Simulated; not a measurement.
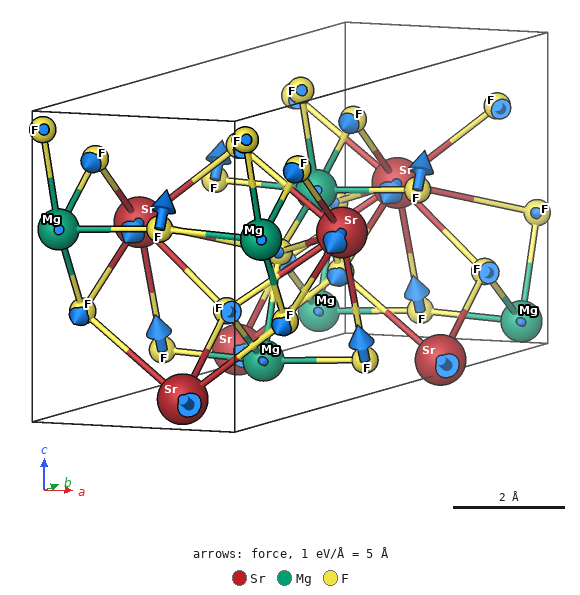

Starting geometry of solid SrMgF₄ (built on the database structure type) with the computed forces as blue arrows. A ball-and-stick model of the conventional cell (2 times the calculation's cell), seen slightly off an axis. Lengths and directions refer to the drawn axes.

Level of theory: DFT, PBEsol, plane waves, PAW. Set-up: plane-wave cutoff 420 eV; k-point mesh 6 × 6 × 4; occupations fermi dirac; smearing width 0.03 eV; no spin polarisation; cell and atoms relaxed; force threshold 0.01 eV/Å; at most 120 steps.

**What follows when this structure is relaxed?**

It isn't relaxed: the largest force vector, on F atoms, is 0.16 eV/Å. The final displacements follow the starting forces only in part (cosine between the two patterns 0.80). The largest moves relative to the cell, 0.046 Å, are those of F atoms. Largest moves by element: F 0.046 Å, Sr 0.045 Å, Mg 0.008 Å. Cell: a 3.994 → 3.930 Å (−1.6 %), b 14.605 → 14.482 Å (−0.8 %), c 5.687 → 5.605 Å (−1.4 %). Volume −3.8 %. Near-neighbour distances that change, for instance: F–Sr 2.678 → 2.584 Å, F–Sr 2.958 → 2.896 Å, F–Sr 2.554 → 2.497 Å, Mg–Sr 3.413 → 3.357 Å. Among the angles between lasting bonds that change: Mg–F–Mg 174.1° → 171.8°, F–Mg–F 174.1° → 171.8°. The space group stays Cmc2_1 (No. 36). Over 6 accepted moves (9 points after the start) the energy falls by 7.2 meV per atom. The largest force component goes from 0.14 to 0.0026 eV/Å. Pressure: −3.28 GPa at the start and 0.00 GPa at the end. The line search rejected the trial step at point 5 of the run, counted from 0. The SCF was repeated twice at an unchanged geometry on a basis and grid sized afresh for the cell, which shifted the energy by 1.5 meV per atom at most. The run took 2.8 min on 4 threads of Intel(R) Xeon(R) Processor @ 2.50GHz (Skylake/Cascade Lake), with other jobs on the host, peak memory 0.73 GiB.
